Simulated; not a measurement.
Consider Pt$_{2}$W.

Space group Immm; the calculation finds a residual pressure of about 5 GPa at this fixed cell. Spin-orbit coupling, left out here, splits and shifts the levels of such heavy elements, by tenths of an eV up to several eV. The cell comes from a database of computed structures, not from a measurement.

```xyz
6
Lattice="2.7727 0.0000 0.0000 0.0000 3.9644 0.0000 0.0000 0.0000 8.3065" Properties=species:S:1:pos:R:3 pbc="T T T"
Pt    0.0000    0.0000    5.5091
Pt    1.3864    1.9822    1.3558
Pt    0.0000    0.0000    2.7975
Pt    1.3864    1.9822    6.9507
W     0.0000    0.0000    0.0000
W     1.3864    1.9822    4.1533
```

These are results of an electronic-structure code, DFT PBE, scalar-relativistic, plane waves, PAW, not measurements.

Q: What makes up the frontier states of this crystal?

A: The calculation finds no gap at the Fermi level.
The states at the Fermi level: W 5d (50 %) and Pt 5d (40 %) by Löwdin projection on a minimal orbital set; in space Pt about 60 % and W about 40 %.

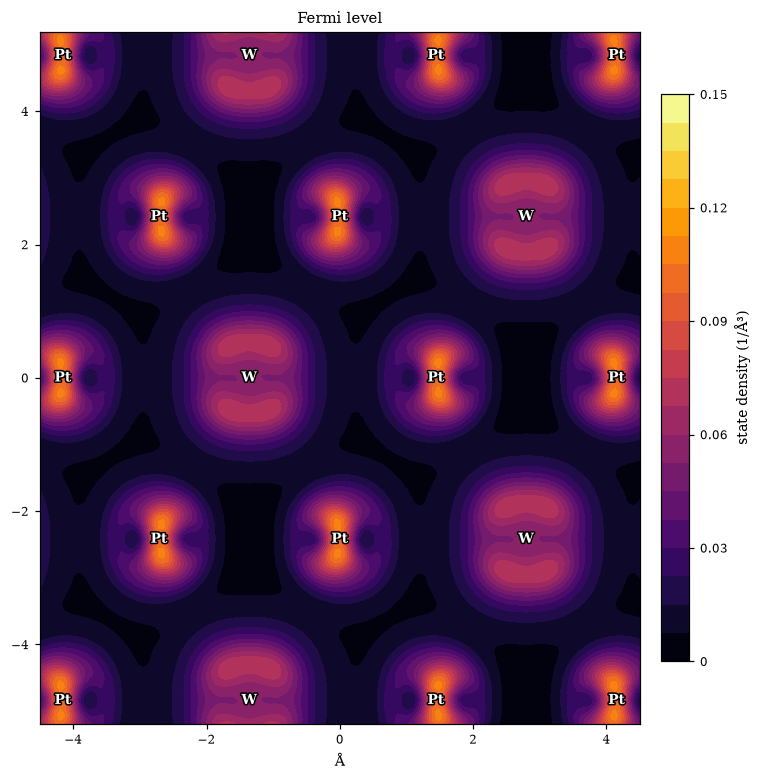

Computed densities of these states (window −0.25 to +0.25 eV about the Fermi level) on the (11̄0) plane of the conventional cell.

In a PAW calculation such maps are meaningful between the atoms, not at the nuclei.

Run time: 26 s on 1 thread of Arm Neoverse V1, on a shared host, peak memory 0.66 GiB.
